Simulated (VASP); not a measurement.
## Optical-spectrum calculation, with input and output: MoSi₂ (part 3 of 4)

The same run, continued: MoSi₂ (I4/mmm, 3 atoms in the cell); Kohn-Sham DFT of a periodic cell, BLYP with D3, VASP PAW PBE potentials, recommended, release 54, no spin polarisation (VASP 6.6.1); cutoff 800 eV, 12×12×12 k-mesh, fermi-dirac of 0.1 eV. The structure derives from an entry of the Crystallography Open Database.

## Parts of OUTCAR, continued
```
  frequency dependent IMAGINARY DIELECTRIC FUNCTION (independent particle, no local field effects) current-current
     E(ev)      X         Y         Z        XY        YZ        ZX
  --------------------------------------------------------------------------------------------------------------
     0.00000   101.32820   101.32820   108.17116     0.00000    -0.00000     0.00000
     1.10751    10.01479    10.01479    13.16878     0.00000     0.00000     0.00000
     2.21503    14.16775    14.16775    37.73501     0.00000     0.00000     0.00000
     3.32254    23.27213    23.27213    27.61893     0.00000    -0.00000     0.00000
     4.43006    25.18696    25.18696    17.14716     0.00000    -0.00000     0.00000
     5.53757    24.17620    24.17620    19.72119     0.00000     0.00000    -0.00000
     6.64509    13.39894    13.39894    18.30720     0.00000    -0.00000     0.00000
     7.75260     6.23914     6.23914     7.31024     0.00000     0.00000     0.00000
     8.86012     4.15376     4.15376     3.33615     0.00000     0.00000    -0.00000
     9.96763     2.17421     2.17421     1.98074     0.00000    -0.00000    -0.00000
    11.07515     1.51433     1.51433     0.99273     0.00000    -0.00000    -0.00000
    12.18266     1.24365     1.24365     0.71453     0.00000     0.00000     0.00000
    13.29018     0.87745     0.87745     0.58491     0.00000     0.00000     0.00000
    14.39769     0.74246     0.74246     0.44487     0.00000     0.00000     0.00000
    15.50521     0.43539     0.43539     0.40863     0.00000    -0.00000     0.00000
    16.61272     0.28772     0.28772     0.25869     0.00000    -0.00000    -0.00000
    17.72024     0.20341     0.20341     0.18510     0.00000    -0.00000     0.00000
    18.82775     0.20337     0.20337     0.18715     0.00000    -0.00000    -0.00000
    19.93527     0.18783     0.18783     0.19368     0.00000     0.00000     0.00000
    21.04278     0.19890     0.19890     0.15338     0.00000    -0.00000     0.00000
    22.15029     0.19913     0.19913     0.16796     0.00000    -0.00000    -0.00000
    23.25781     0.16737     0.16737     0.20211     0.00000     0.00000     0.00000
    24.36532     0.14777     0.14777     0.17569     0.00000     0.00000    -0.00000
    25.47284     0.14689     0.14689     0.18712     0.00000     0.00000    -0.00000
    26.58035     0.15299     0.15299     0.22582     0.00000    -0.00000     0.00000
    27.68787     0.14502     0.14502     0.17398     0.00000     0.00000    -0.00000
    28.79538     0.14063     0.14063     0.15787     0.00000     0.00000     0.00000
    29.90290     0.12022     0.12022     0.12344     0.00000    -0.00000    -0.00000
    31.01041     0.10727     0.10727     0.09561     0.00000    -0.00000     0.00000
    32.11793     0.06497     0.06497     0.05526    -0.00000    -0.00000    -0.00000
    33.22544     0.03452     0.03452     0.02768     0.00000     0.00000     0.00000
    34.33296     0.05774     0.05774     0.04075     0.00000     0.00000     0.00000
    35.44047     0.33609     0.33609     0.30846    -0.00000     0.00000     0.00000
    36.54799     0.90974     0.90974     0.70190    -0.00000    -0.00000     0.00000
    37.65550     0.55913     0.55913     0.43610     0.00000    -0.00000    -0.00000
    38.76302     0.51553     0.51553     0.68354     0.00000     0.00000     0.00000
    39.87053     0.28184     0.28184     0.36031    -0.00000    -0.00000    -0.00000
    40.97805     0.24399     0.24399     0.19845    -0.00000    -0.00000     0.00000
    42.08556     0.16004     0.16004     0.15502    -0.00000    -0.00000     0.00000
    43.19307     0.11262     0.11262     0.13948    -0.00000    -0.00000    -0.00000
    44.30059     0.08828     0.08828     0.09790    -0.00000     0.00000    -0.00000
    45.40810     0.07829     0.07829     0.07514    -0.00000    -0.00000     0.00000
    46.51562     0.06473     0.06473     0.05639    -0.00000    -0.00000    -0.00000
    47.62313     0.06119     0.06119     0.04711    -0.00000     0.00000     0.00000
    48.73065     0.05220     0.05220     0.05874    -0.00000     0.00000    -0.00000
    49.83816     0.02505     0.02505     0.05274    -0.00000     0.00000     0.00000
    50.94568     0.02130     0.02130     0.03923    -0.00000    -0.00000    -0.00000
    52.05319     0.02617     0.02617     0.03485    -0.00000     0.00000     0.00000
    53.16071     0.02125     0.02125     0.02810    -0.00000    -0.00000     0.00000
    54.26822     0.03780     0.03780     0.03472    -0.00000    -0.00000    -0.00000
    55.37574     0.03025     0.03025     0.02719    -0.00000     0.00000     0.00000
    56.48325     0.02644     0.02644     0.01940    -0.00000    -0.00000    -0.00000
    57.59077     0.02749     0.02749     0.01841    -0.00000    -0.00000     0.00000
    58.69828     0.02079     0.02079     0.01615    -0.00000     0.00000     0.00000
    59.80580     0.02561     0.02561     0.01942     0.00000    -0.00000     0.00000
    60.91331     0.01492     0.01492     0.01255     0.00000    -0.00000    -0.00000
    62.02083     0.01069     0.01069     0.01021     0.00000     0.00000    -0.00000
    63.12834     0.00721     0.00721     0.00923    -0.00000     0.00000    -0.00000
    64.23586     0.00337     0.00337     0.00379    -0.00000     0.00000     0.00000
    65.34337     0.00105     0.00105     0.00095    -0.00000     0.00000     0.00000
    66.45088     0.00084     0.00084     0.00097    -0.00000    -0.00000    -0.00000
    67.55840     0.00085     0.00085     0.00098    -0.00000    -0.00000    -0.00000
    68.66591     0.00072     0.00072     0.00067    -0.00000     0.00000    -0.00000
    69.77343     0.00079     0.00079     0.00068    -0.00000    -0.00000    -0.00000
    70.88094     0.00106     0.00106     0.00097    -0.00000     0.00000    -0.00000
    71.98846     0.00113     0.00113     0.00109    -0.00000     0.00000     0.00000
    73.09597     0.00100     0.00100     0.00080    -0.00000    -0.00000    -0.00000
    74.20349     0.00089     0.00089     0.00070    -0.00000    -0.00000     0.00000
    75.31100     0.00091     0.00091     0.00074    -0.00000    -0.00000     0.00000
    76.41852     0.00074     0.00074     0.00071    -0.00000     0.00000     0.00000
    77.52603     0.00117     0.00117     0.00078    -0.00000     0.00000     0.00000
    78.63355     0.00121     0.00121     0.00070    -0.00000    -0.00000    -0.00000
    79.74106     0.00106     0.00106     0.00072    -0.00000     0.00000     0.00000
    80.84858     0.00080     0.00080     0.00105    -0.00000    -0.00000     0.00000
    81.95609     0.00068     0.00068     0.00104    -0.00000    -0.00000    -0.00000
    83.06361     0.00081     0.00081     0.00107    -0.00000    -0.00000    -0.00000
    84.17112     0.00098     0.00098     0.00164    -0.00000     0.00000     0.00000
    85.27864     0.00118     0.00118     0.00146    -0.00000     0.00000     0.00000
    86.38615     0.00137     0.00137     0.00151    -0.00000    -0.00000    -0.00000
    87.49366     0.00222     0.00222     0.00176     0.00000     0.00000    -0.00000
    88.60118     0.00164     0.00164     0.00128     0.00000    -0.00000     0.00000
    89.70869     0.00099     0.00099     0.00067    -0.00000    -0.00000    -0.00000
    90.81621     0.00012     0.00012     0.00008    -0.00000     0.00000     0.00000
    91.92372     0.00004     0.00004     0.00004    -0.00000     0.00000     0.00000
    93.03124     0.00002     0.00002     0.00002    -0.00000     0.00000     0.00000
    94.13875     0.00002     0.00002     0.00002    -0.00000     0.00000     0.00000
    95.24627     0.00001     0.00001     0.00001    -0.00000     0.00000     0.00000
    96.35378     0.00001     0.00001     0.00001    -0.00000     0.00000     0.00000
    97.46130     0.00001     0.00001     0.00001    -0.00000    -0.00000     0.00000
    98.56881     0.00001     0.00001     0.00001    -0.00000    -0.00000     0.00000
    99.67633     0.00001     0.00001     0.00001    -0.00000    -0.00000     0.00000
   100.78384     0.00001     0.00001     0.00001    -0.00000    -0.00000     0.00000
   101.89136     0.00001     0.00001     0.00001    -0.00000    -0.00000     0.00000
   102.99887     0.00001     0.00001     0.00001    -0.00000    -0.00000     0.00000
   104.10639     0.00001     0.00001     0.00001    -0.00000    -0.00000     0.00000
   105.21390     0.00001     0.00001     0.00001    -0.00000    -0.00000     0.00000
   106.32142     0.00001     0.00001     0.00001    -0.00000    -0.00000     0.00000
   107.42893     0.00001     0.00001     0.00001    -0.00000    -0.00000     0.00000
   108.53644     0.00001     0.00001     0.00000    -0.00000    -0.00000     0.00000
   109.64396     0.00000     0.00000     0.00000    -0.00000    -0.00000     0.00000

  frequency dependent      REAL DIELECTRIC FUNCTION (independent particle, no local field effects) current-current
     E(ev)        X           Y           Z          XY          YZ          ZX
  --------------------------------------------------------------------------------------------------------------
     0.00000    23.20150    23.20150    29.69623    -0.00000    -0.00000     0.00000
     1.10751    22.11025    22.11025    33.43310    -0.00000     0.00000     0.00000
     2.21503    25.74812    25.74812    35.54568    -0.00000     0.00000     0.00000
     3.32254    22.97185    22.97185    -1.45344    -0.00000    -0.00000    -0.00000
     4.43006     1.79975     1.79975    -1.52537    -0.00000     0.00000    -0.00000
     5.53757    -2.34786    -2.34786     1.95396    -0.00000    -0.00000     0.00000
     6.64509   -10.37857   -10.37857    -8.51298    -0.00000     0.00000    -0.00000
     7.75260    -8.54387    -8.54387   -10.68198    -0.00000     0.00000    -0.00000
     8.86012    -6.17952    -6.17952    -7.26186    -0.00000     0.00000    -0.00000
     9.96763    -5.02473    -5.02473    -5.33786    -0.00000     0.00000    -0.00000
    11.07515    -3.42428    -3.42428    -3.85111    -0.00000     0.00000    -0.00000
    12.18266    -2.78788    -2.78788    -2.75210    -0.00000     0.00000    -0.00000
    13.29018    -2.08677    -2.08677    -1.97658    -0.00000     0.00000    -0.00000
    14.39769    -1.64922    -1.64922    -1.52303    -0.00000     0.00000    -0.00000
    15.50521    -1.27801    -1.27801    -1.13307    -0.00000    -0.00000    -0.00000
    16.61272    -0.90161    -0.90161    -0.87769    -0.00000    -0.00000    -0.00000
    17.72024    -0.60342    -0.60342    -0.55626    -0.00000     0.00000    -0.00000
    18.82775    -0.33127    -0.33127    -0.29589    -0.00000     0.00000    -0.00000
    19.93527    -0.16545    -0.16545    -0.15366    -0.00000     0.00000    -0.00000
    21.04278     0.00360     0.00360    -0.01678    -0.00000     0.00000    -0.00000
    22.15029     0.09231     0.09231     0.13682    -0.00000     0.00000    -0.00000
    23.25781     0.16811     0.16811     0.22971    -0.00000     0.00000    -0.00000
    24.36532     0.26612     0.26612     0.30008    -0.00000     0.00000    -0.00000
    25.47284     0.35432     0.35432     0.36523    -0.00000     0.00000    -0.00000
    26.58035     0.42537     0.42537     0.40282    -0.00000     0.00000    -0.00000
    27.68787     0.46638     0.46638     0.43335     0.00000     0.00000    -0.00000
    28.79538     0.50710     0.50710     0.47459    -0.00000     0.00000    -0.00000
    29.90290     0.55627     0.55627     0.52164    -0.00000     0.00000    -0.00000
    31.01041     0.60642     0.60642     0.55580    -0.00000     0.00000    -0.00000
    32.11793     0.66772     0.66772     0.63107    -0.00000     0.00000    -0.00000
    33.22544     0.79069     0.79069     0.74270     0.00000     0.00000    -0.00000
    34.33296     0.99112     0.99112     0.91784    -0.00000     0.00000     0.00000
    35.44047     1.19407     1.19407     1.05145    -0.00000     0.00000     0.00000
    36.54799     1.18946     1.18946     1.08894    -0.00000    -0.00000     0.00000
    37.65550     0.32550     0.32550     0.53210    -0.00000     0.00000    -0.00000
    38.76302     0.32087     0.32087     0.66631    -0.00000    -0.00000    -0.00000
    39.87053     0.39375     0.39375     0.26967    -0.00000    -0.00000     0.00000
    40.97805     0.43690     0.43690     0.41608    -0.00000    -0.00000    -0.00000
    42.08556     0.45396     0.45396     0.48857     0.00000     0.00000    -0.00000
    43.19307     0.53442     0.53442     0.54941    -0.00000    -0.00000    -0.00000
    44.30059     0.56386     0.56386     0.54955    -0.00000     0.00000    -0.00000
    45.40810     0.59812     0.59812     0.59422    -0.00000    -0.00000    -0.00000
    46.51562     0.61558     0.61558     0.61151    -0.00000     0.00000    -0.00000
    47.62313     0.65969     0.65969     0.66208    -0.00000     0.00000    -0.00000
    48.73065     0.65254     0.65254     0.67999    -0.00000     0.00000    -0.00000
    49.83816     0.68150     0.68150     0.69805    -0.00000    -0.00000    -0.00000
    50.94568     0.71221     0.71221     0.70455    -0.00000     0.00000    -0.00000
    52.05319     0.72769     0.72769     0.72268    -0.00000     0.00000    -0.00000
    53.16071     0.74568     0.74568     0.73379    -0.00000     0.00000    -0.00000
    54.26822     0.75929     0.75929     0.75500    -0.00000    -0.00000    -0.00000
    55.37574     0.76094     0.76094     0.75209    -0.00000     0.00000    -0.00000
    56.48325     0.77652     0.77652     0.76796    -0.00000     0.00000    -0.00000
    57.59077     0.77803     0.77803     0.77602    -0.00000     0.00000    -0.00000
    58.69828     0.79392     0.79392     0.79207    -0.00000     0.00000    -0.00000
    59.80580     0.79234     0.79234     0.79822    -0.00000     0.00000    -0.00000
    60.91331     0.79606     0.79606     0.80207     0.00000     0.00000    -0.00000
    62.02083     0.80578     0.80578     0.80851    -0.00000     0.00000    -0.00000
    63.12834     0.81422     0.81422     0.81543    -0.00000     0.00000    -0.00000
    64.23586     0.82319     0.82319     0.82346    -0.00000     0.00000    -0.00000
    65.34337     0.83283     0.83283     0.83342     0.00000     0.00000    -0.00000
    66.45088     0.84103     0.84103     0.84171    -0.00000     0.00000    -0.00000
    67.55840     0.84807     0.84807     0.84846    -0.00000     0.00000    -0.00000
    68.66591     0.85439     0.85439     0.85479    -0.00000     0.00000    -0.00000
    69.77343     0.86018     0.86018     0.86044    -0.00000     0.00000    -0.00000
    70.88094     0.86551     0.86551     0.86588    -0.00000     0.00000    -0.00000
    71.98846     0.87014     0.87014     0.87030    -0.00000     0.00000    -0.00000
    73.09597     0.87475     0.87475     0.87499    -0.00000     0.00000    -0.00000
    74.20349     0.87910     0.87910     0.87944    -0.00000     0.00000    -0.00000
    75.31100     0.88307     0.88307     0.88341     0.00000     0.00000    -0.00000
    76.41852     0.88710     0.88710     0.88718     0.00000     0.00000    -0.00000
    77.52603     0.89076     0.89076     0.89072     0.00000     0.00000    -0.00000
    78.63355     0.89376     0.89376     0.89421     0.00000     0.00000    -0.00000
    79.74106     0.89686     0.89686     0.89760     0.00000     0.00000    -0.00000
    80.84858     0.90011     0.90011     0.90075    -0.00000     0.00000    -0.00000
    81.95609     0.90318     0.90318     0.90382    -0.00000     0.00000    -0.00000
    83.06361     0.90605     0.90605     0.90683    -0.00000     0.00000    -0.00000
    84.17112     0.90894     0.90894     0.90907    -0.00000     0.00000    -0.00000
    85.27864     0.91108     0.91108     0.91136    -0.00000     0.00000    -0.00000
    86.38615     0.91403     0.91403     0.91331    -0.00000     0.00000    -0.00000
    87.49366     0.91583     0.91583     0.91516     0.00000     0.00000    -0.00000
    88.60118     0.91737     0.91737     0.91690    -0.00000     0.00000    -0.00000
    89.70869     0.91860     0.91860     0.91880    -0.00000     0.00000    -0.00000
    90.81621     0.92118     0.92118     0.92142     0.00000     0.00000    -0.00000
    91.92372     0.92357     0.92357     0.92369     0.00000     0.00000    -0.00000
    93.03124     0.92566     0.92566     0.92575    -0.00000     0.00000    -0.00000
    94.13875     0.92762     0.92762     0.92769    -0.00000     0.00000    -0.00000
    95.24627     0.92947     0.92947     0.92953     0.00000     0.00000    -0.00000
    96.35378     0.93123     0.93123     0.93128     0.00000     0.00000    -0.00000
    97.46130     0.93291     0.93291     0.93296     0.00000     0.00000    -0.00000
    98.56881     0.93453     0.93453     0.93457     0.00000     0.00000    -0.00000
    99.67633     0.93608     0.93608     0.93612     0.00000     0.00000    -0.00000
   100.78384     0.93758     0.93758     0.93761     0.00000     0.00000    -0.00000
   101.89136     0.93901     0.93901     0.93905     0.00000     0.00000    -0.00000
   102.99887     0.94040     0.94040     0.94043     0.00000     0.00000    -0.00000
   104.10639     0.94174     0.94174     0.94176     0.00000     0.00000    -0.00000
   105.21390     0.94303     0.94303     0.94305     0.00000     0.00000    -0.00000
   106.32142     0.94427     0.94427     0.94429     0.00000     0.00000    -0.00000
   107.42893     0.94548     0.94548     0.94549     0.00000     0.00000    -0.00000
   108.53644     0.94664     0.94664     0.94666     0.00000     0.00000    -0.00000
   109.64396     0.94777     0.94777     0.94778     0.00000     0.00000    -0.00000
```

## CONTCAR
```
Si2Mo
   1.00000000000000
    -1.6000000000000001    1.6000000000000001    3.9304999999999999
     1.6000000000000001   -1.6000000000000001    3.9304999999999999
     1.6000000000000001    1.6000000000000001   -3.9304999999999999
  Mo              Si
     1     2
Direct
     0.0000000000000000    0.0000000000000000    0.0000000000000000
     0.6670000000000016    0.6670000000000016    0.0000000000000000
     0.3329999999999984    0.3329999999999984    0.0000000000000000

  0.00000000E+00  0.00000000E+00  0.00000000E+00
  0.00000000E+00  0.00000000E+00  0.00000000E+00
  0.00000000E+00  0.00000000E+00  0.00000000E+00
```

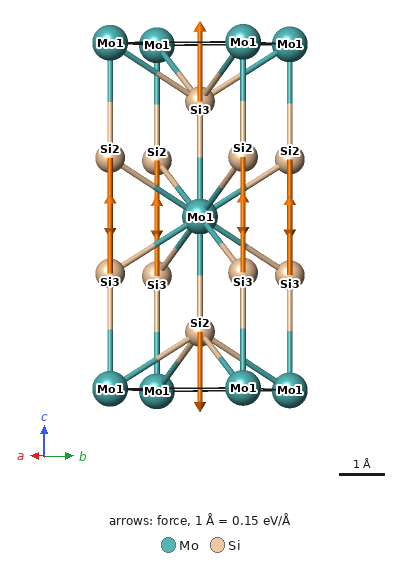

Figure 1. Forces on the atoms as orange arrows (ball-and-stick view of the cell 2 times as large as that of the calculation, set on its symmetry axes, seen at an oblique angle; atoms are numbered from 1 in the order of the input). The largest act on Si2, Si3 (0.28 eV/Å). The geometry is not a stationary point of this energy.

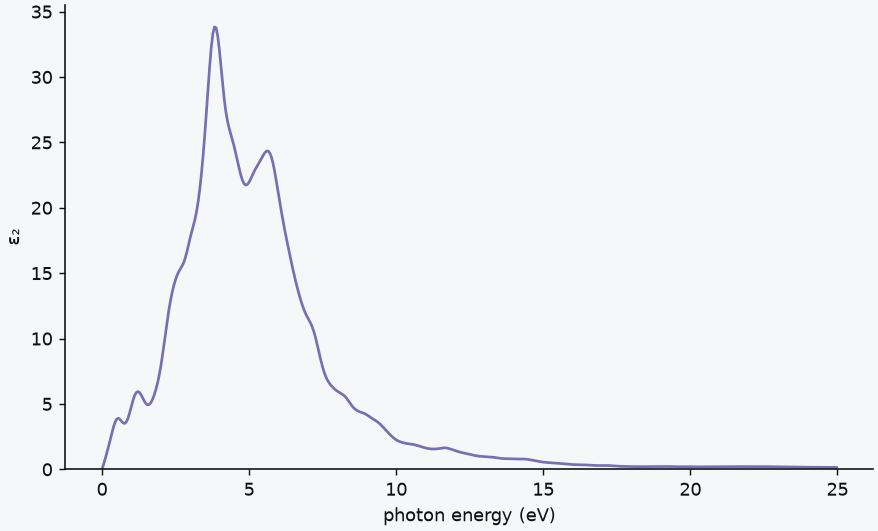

Figure 2. Imaginary part of the dielectric function (first component that the program prints). The highest peak, 33.8, lies at 3.82 eV.

The run was set up as follows.

## INCAR
```
AGGAC = 1.0 ; AGGAX = 1.0
ALDAC = 0.0 ; ALDAX = 1.0
ALGO = Fast ; CSHIFT = 0.1
EDIFF = 1E-7 ; ENCUT = 800
GGA = B5 ; ISIF = 2
ISMEAR = -1 ; IVDW = 11
LASPH = T ; LCHARG = F
LOPTICS = T ; LREAL = F
LWAVE = F ; NBANDS = 35
NEDOS = 2000 ; NELM = 80
PREC = Accurate ; SIGMA = 0.1
VDW_S6 = 1.0 ; VDW_S8 = 1.682
VDW_SR = 1.094 ; VDW_SR8 = 1.0
```

## KPOINTS
```
k-points
0
Gamma
  12 12 12
```

## POSCAR
```
Si2Mo
1.0
   -1.6000000000      1.6000000000      3.9305000000
    1.6000000000     -1.6000000000      3.9305000000
    1.6000000000      1.6000000000     -3.9305000000
Mo Si
1 2
Direct
    0.0000000000      0.0000000000      0.0000000000
    0.6670000000      0.6670000000      0.0000000000
    0.3330000000      0.3330000000      0.0000000000
```

Run as:
```bash
cat potpaw_PBE.54/Mo_sv/POTCAR potpaw_PBE.54/Si/POTCAR > POTCAR
mpirun -np 1 vasp_std > vasp.out
```
